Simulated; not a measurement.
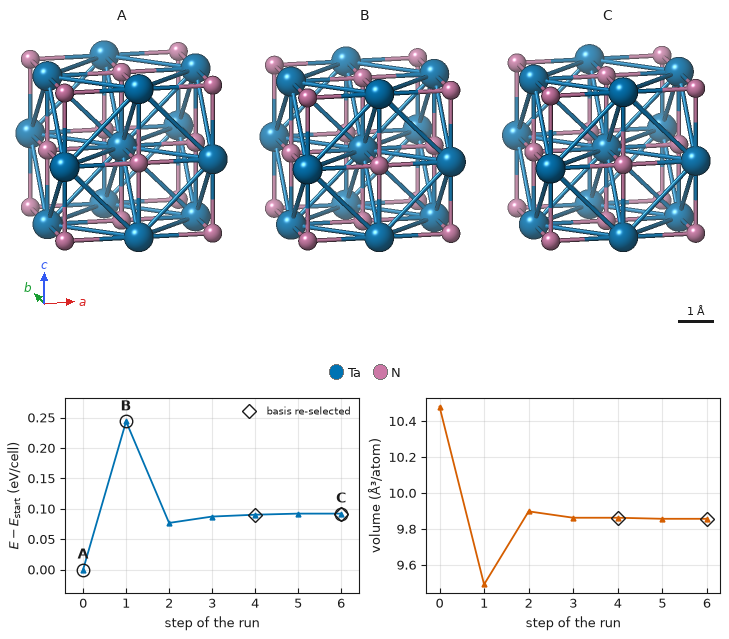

Frames of a relaxation of a crystal of TaN (set up in Fm-3m), marked on the history of the run. A ball-and-stick model of the conventional cell (4 times the calculation's cell), seen slightly off an axis. Lengths and directions refer to the drawn axes.

Case: relaxed at 25 GPa.

Level of theory: DFT PBEsol, scalar-relativistic, plane waves, PAW. Set-up: plane-wave cutoff 420 eV; k-point mesh 16 × 16 × 16; occupations fermi dirac; smearing width 0.15 eV; target pressure 25 GPa; no spin polarisation; cell and atoms relaxed; force threshold 0.001 eV/Å; at most 60 steps.

> What happens along the run?

After 4 accepted moves (6 points after the start) the energy has risen by 92.1 meV per cell of the calculation. With the target pressure of 25 GPa, the enthalpy E + pV changes by −0.103 eV per cell of the calculation. All forces vanish by symmetry, so only the cell relaxes. Pressure: 0.00 GPa at the start and 25.00 GPa at the end. The SCF was repeated twice at an unchanged geometry on a basis and grid sized afresh for the cell, which shifted the energy by 3.0 meV per cell of the calculation at most. The atoms keep their places relative to the cell (all moves are under 0.005 Å). The drawn cell changes as follows: a = b = c 4.377 → 4.288 Å (−2.0 %); the volume changes by −6.0 %. Some distances before and after: Ta–Ta 3.095 → 3.032 Å, N–Ta 2.188 → 2.144 Å. The space group stays Fm-3m (No. 225). The run took 22 s on 1 thread of AMD EPYC 7R43 64-Core Processor (Zen 3) (shared host), peak memory 0.44 GiB. Energy changes below include the shifts from bases selected anew. From step 0 to 1: volume −9.4 %, energy +0.244 eV per cell of the calculation. From step 1 to 6: volume +3.8 %, energy −0.152 eV per cell of the calculation.

| step | E − E(0), meV/atom | pressure, GPa | volume, Å³/atom | note |
| --- | --- | --- | --- | --- |
| 0 | 0.00 | 0.00 | 10.481 |  |
| 1 | 121.84 | 44.26 | 9.491 |  |
| 2 | 38.40 | 23.34 | 9.898 |  |
| 3 | 43.64 | 25.00 | 9.862 |  |
| 4 | 45.16 | 24.72 | 9.862 | same geometry, new basis |
| 5 | 46.05 | 25.00 | 9.857 |  |
| 6 | 46.06 | 25.00 | 9.857 | same geometry, new basis |
